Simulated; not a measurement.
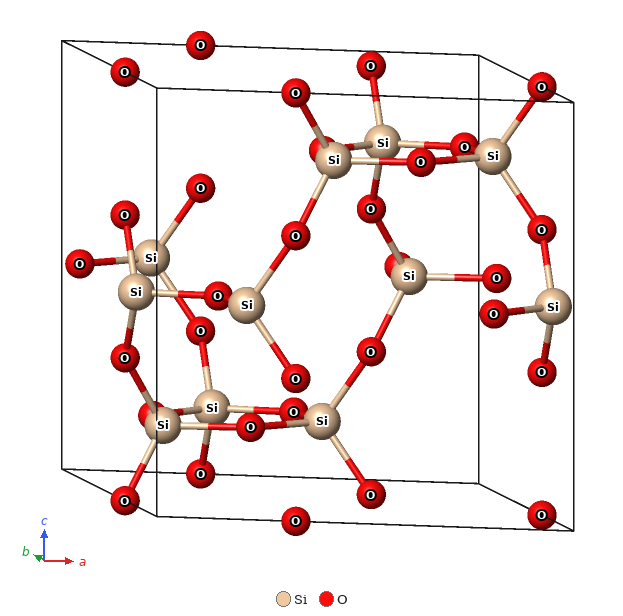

A ball-and-stick rendering, viewed slightly off an axis. The wireframe shows the conventional unit cell.

State composition, symmetry and coordination.

The stoichiometry is SiO₂. It is rhombohedral (trigonal R), space group R32 (No. 155). Counting shared atoms by their share gives 9 Si, 18 O, or 27 atoms. The Si atoms are each bonded to four O in a tetrahedral arrangement. Each O has two Si in a bent arrangement. The bonds build a three-dimensional framework.

The structure comes from a structure listed in the Materials Project. The atoms were relaxed in a fixed cell with DFT LDA, scalar-relativistic, plane waves, PAW.

Run time: the LDA elastic-constant run behind this (9 atoms in its input) took 2 min (wall time) on 4 threads of Intel Xeon 6975P-C (Granite Rapids), with a peak memory of 0.74 GiB. The host was shared, and the program was a development build.
